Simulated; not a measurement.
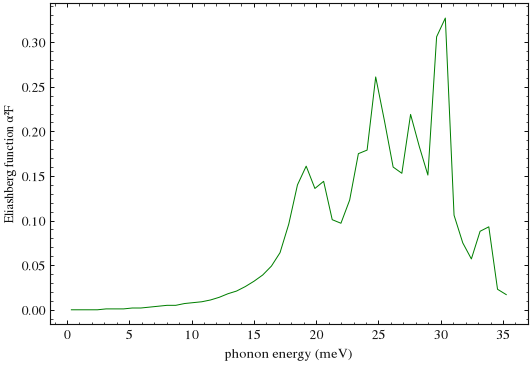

The figure shows the Eliashberg function α²F against phonon energy.

Method: plane-wave density functional theory, PAW datasets, Methfessel-Paxton smearing 0.2 eV: Eliashberg function alpha2F from a displaced supercell, averaged over each step of the axis. Level: PBEsol, no spin polarisation.

**For which of these solids was it computed?**
A. NbMoW, Fmm2 (No. 42), 16.1 Å³/atom
B. YB₂, P6/mmm (No. 191), 11.8 Å³/atom
C. ZrB, Fm-3m (No. 225), 14.4 Å³/atom
D. Mo, Im-3m (No. 229), 15.3 Å³/atom

A, NbMoW: Eliashberg function α²F from 0.000 to 0.327. The others give: Mo, Eliashberg function α²F from 0.000 to 0.492; YB₂, Eliashberg function α²F from 0.000 to 0.483; ZrB, Eliashberg function α²F from 0.000 to 1.248.

For Mo, limits of the calculation: not converged in the fine mesh; small supercell, couplings not converged in it.

For NbMoW, limits of the calculation: no spin-orbit coupling, which matters for these elements; not converged in the fine mesh; small supercell, couplings not converged in it.

For YB₂, limits of the calculation: not converged in the fine mesh; small supercell, couplings not converged in it.

For ZrB, limits of the calculation: not converged in the fine mesh; small supercell, couplings not converged in it.

Timing: 4 timed runs behind this (PBEsol phonon) needed 28 s to 29 min of wall time each, on 8 threads of Intel Xeon 6975P-C (Granite Rapids) or Intel Xeon Platinum 8488C (Sapphire Rapids). Launch command: `dft run input.yaml --threads 8 --pin off --max-ram 15360MiB --backend cpu --events-out ev --progress --plain --runs-dir out`. The hosts were shared, so the times are rough. The program was a development build.
